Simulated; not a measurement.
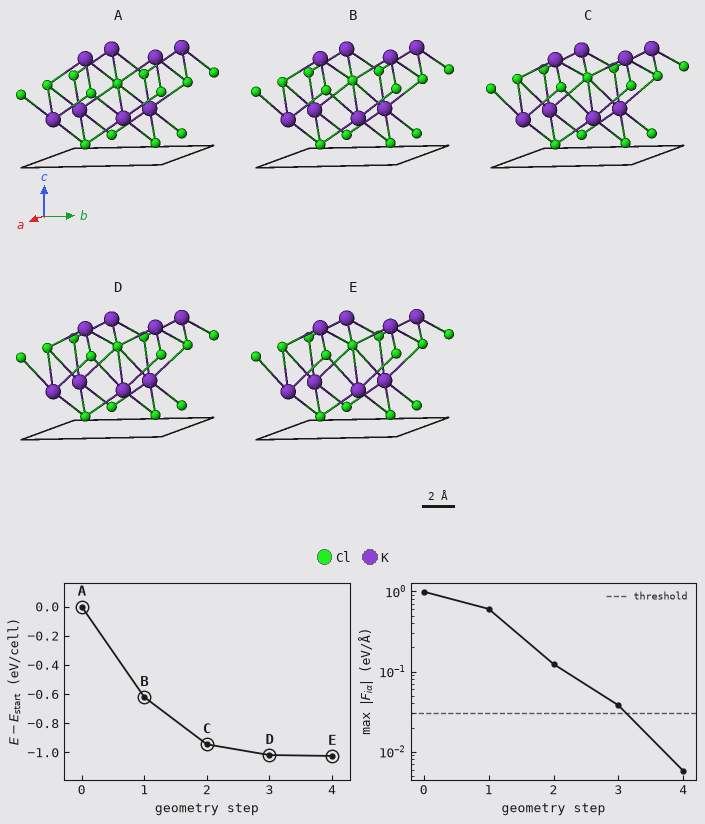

Frames of a constrained relaxation of a slab of composition KCl (cut from the Fm-3m phase), marked on the history of the run. Style: ball-and-stick. Shown: the cell of the calculation, outlined in the plane, without the vacuum (origin shifted), slightly off an axis.

Case: clean slab, lower planes held. The slab is the (1 1 1) face of KCl. 8 atoms are held fixed.

All numbers below come from an electronic-structure code, DFT PBE+D3(BJ), scalar-relativistic, plane waves, PAW. Set-up: plane-wave cutoff 420 eV; k-point mesh 2 × 2 × 1; occupations gaussian; smearing width 0.05 eV; no spin polarisation; dipole correction; atoms relaxed in a fixed cell; force threshold 0.03 eV/Å; at most 70 steps.

What happens along the run?

After 4 geometry steps the energy has fallen by 1.024 eV per cell of the calculation. Largest force component left free by the constraints: 0.99 eV/Å at the start, 0.0058 eV/Å at the end. The largest moves, 0.65 Å, are those of Cl atoms. By element the largest moves are Cl 0.65 Å, K 0.19 Å. The cell doesn't change. Some distances before and after: Cl–K 3.132 → 3.545 Å, Cl–K 3.132 → 2.890 Å. Among the angles between lasting bonds that change: K–Cl–K 180.0° → 163.9°, Cl–K–Cl 90.0° → 77.3°, K–Cl–K 90.0° → 77.3°. From step 0 to 1: Cl atoms move most (0.19 Å), energy −0.620 eV per cell of the calculation. From step 1 to 2: Cl atoms move most (0.19 Å), energy −0.324 eV per cell of the calculation. From step 2 to 3: Cl and K atoms move most (0.19 Å), energy −73.4 meV per cell of the calculation. From step 3 to 4: Cl atoms move most (0.07 Å), energy −6.1 meV per cell of the calculation.

```csv
step,"E − E(0), meV/atom","largest force component, eV/Å"
0,0.00,0.9932
1,-38.77,0.6061
2,-59.02,0.1242
3,-63.61,0.0380
4,-63.99,0.0058
```

A run of the PBE+D3(BJ) relaxation behind this (16 atoms in its input) needed 18 s of wall time on 4 threads of Intel Xeon Platinum 8488C (Sapphire Rapids), with a peak memory of 1.7 GiB. The command was `dft run input.yaml --threads 4 --pin off --max-ram 12288MiB --backend cpu --events-out ev --progress --plain --runs-dir out`. The host was shared with other jobs. The program was a development build.
